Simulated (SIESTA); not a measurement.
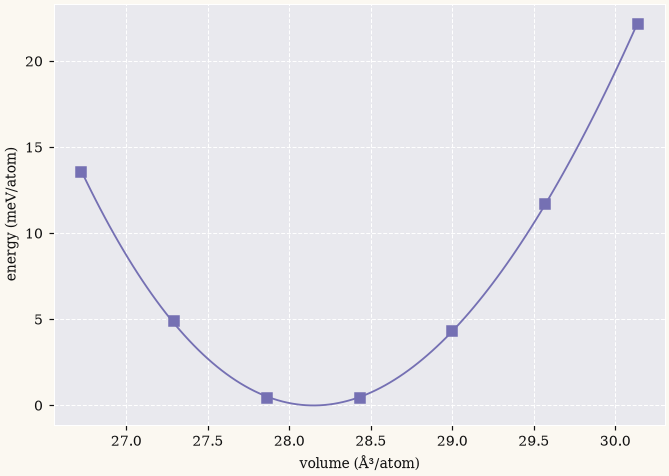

The picture above shows the energy against volume for CdSnAs₂, space group I-42d (No. 122).

The given structure:
```xyz
8
Lattice="-3.0730 3.0730 6.0212 3.0730 -3.0730 6.0212 3.0730 3.0730 -6.0212" Properties=species:S:1:pos:R:3 pbc="T T T"
Sn    0.0000    0.0000    6.0212
Sn    3.0730    0.0000    3.0106
Cd    0.0000    3.0730    3.0106
Cd    0.0000    0.0000    0.0000
As   -1.5080    1.5365    7.5265
As    1.5365    1.5650   -1.5053
As    4.5810    1.5365    1.5053
As    1.5365    1.5080    4.5159
```

Calculation (SIESTA 5.4.2): DFT in numerical atomic orbitals with pseudopotentials, no spin polarisation; energies at scaled volumes of the given cell, shape and fractions fixed, counted from the fit's minimum, third-order Birch-Murnaghan fit. Level: PBEsol.

k mesh 4×4×4; occupations Fermi–Dirac; smearing width 0.05 eV; potentials PseudoDojo 0.4 standard, converted to PSML, two zetas on semicore shells; program settings basis DZP, mesh cutoff 800 Ry.

From this curve and the settings, what does the calculation give for the pressure at the same points?

The pressure falls from 3.42 GPa at volume 26.72 Å³/atom to −3.35 GPa at 30.14 Å³/atom, and changes sign near 28.16 Å³/atom.

```tsv
volume (Å³/atom)	pressure (GPa)
26.72	3.42
27.29	1.92
27.86	0.61
28.43	-0.56
29.00	-1.61
29.57	-2.53
30.14	-3.35
```

Caveats: mulliken charges of long orbitals; the atomic fractions, and in a volume scan the shape, are frozen while scaling, which makes layered, chain and framework solids too stiff.

Timing: the PBEsol equation of state behind this (8 atoms in its input) took 16 min of wall time on one thread of Intel Xeon 6975P-C (Granite Rapids). The host was shared with other jobs, which can slow a run.
